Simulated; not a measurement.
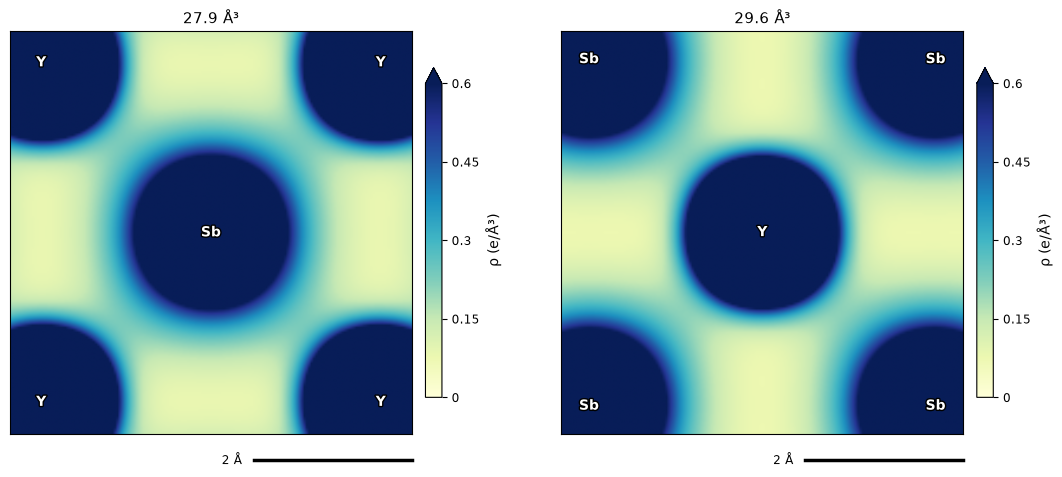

YSb. The valence pseudo-density of cells scaled evenly to different volumes (given per atom above each panel), on the (101) plane of each (indices in the axes of the cell below), at one length scale and on one colour scale.

Theory: Kohn-Sham DFT of a periodic cell, r2SCAN, built-in PAW.

The largest cell:

```
Sb Y
1.0
     0.00000    3.09500    3.09500
     3.09500    0.00000    3.09500
     3.09500    3.09500    0.00000
Sb Y
1 1
Direct
  0.00000 0.00000 0.00000
  0.50000 0.50000 0.50000
```

| volume (Å³/atom) | Y–Sb contact in the plane (Å) | ρ at its midpoint (e/Å³) | pressure (GPa) | 
| --- | --- | --- | --- |
| 27.87 | 3.032 | 0.244 | 5.2 | 
| 29.05 | 3.074 | ? | ? | 
| 29.65 | 3.095 | 0.225 | 0.6 | 

Estimate the missing row, and compare with the calculation.

Answer. Over the known rows ln ρ falls by 1.29 per Å of Y–Sb distance (the line through the two), which gives 0.231 e/Å³ at 3.074 Å; the calculation gives 0.231 e/Å³. For the pressure, a straight line in volume between the neighbouring rows gives 2.2 GPa; the calculation gives 2.0.

Wall-clock times with 2 atoms in the input: r2SCAN single point (2 runs), 3.5 s each; r2SCAN band structure, 6.7 s. They ran on 2 threads of Arm Neoverse V1. This isn't a like-for-like benchmark. The hosts were shared, and the program was a development build.
